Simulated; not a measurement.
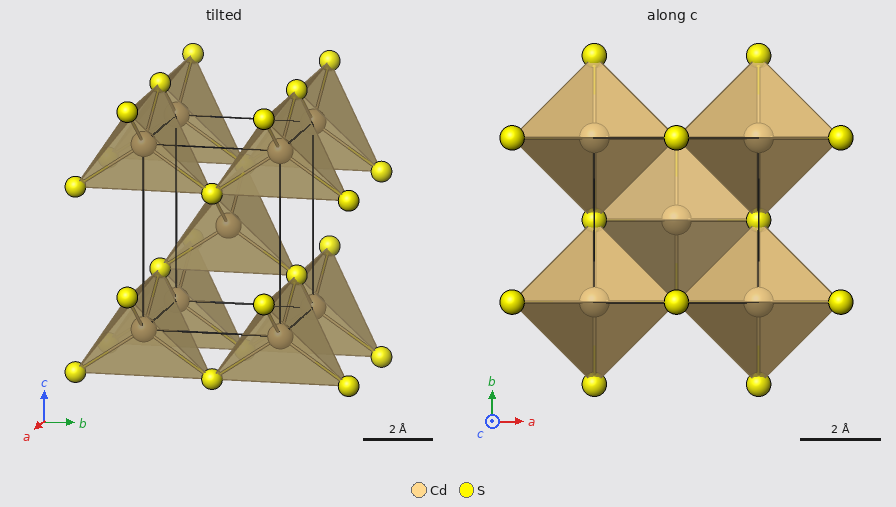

The crystal in a polyhedral representation, seen slightly off an axis and along the c axis. One conventional unit cell is framed, with atoms on its boundary repeated. Some atoms of the next cells are drawn as well.

CdS, space group I-4m2 (No. 119), a = 4.12 Å, b = 4.12 Å, c = 5.56 Å, α = 90.00°, β = 90.00°, γ = 90.00°.

Results below were computed with DFT r2SCAN, scalar-relativistic, plane waves, PAW; the settings were wavefunction cutoff 500 eV, k-points about 0.24 Å⁻¹ apart, Gaussian smearing of 0.05 eV, no spin polarisation.

**What is the electronic character?**

A semiconductor at this level, with a gap of 1.62 eV on the k-mesh (the true edges may lie between mesh points, so the gap can be somewhat smaller).

**What is the pressure at this volume?**

The computed pressure is 5.3 GPa (compressed: it would expand).

The initial geometry was a structure as deposited in the Crystallography Open Database. The cell was then strained or its atoms displaced on purpose. It went into a calculation with the program.

At this level of theory the run's own cell isn't at rest (compressed, at 5 GPa), so its distances can differ from those at equilibrium, the more so the softer the solid.

The r2SCAN single point behind this (2 atoms in its input) took 15 s of wall time on one thread of Arm Neoverse V1, with a peak memory of 0.47 GiB. Launch command: `dft run input.yaml --threads 1 --pin off --max-ram 2560MiB --backend cpu --events-out ev --progress --plain --runs-dir out`. The host was shared with other jobs. The program was a development build.
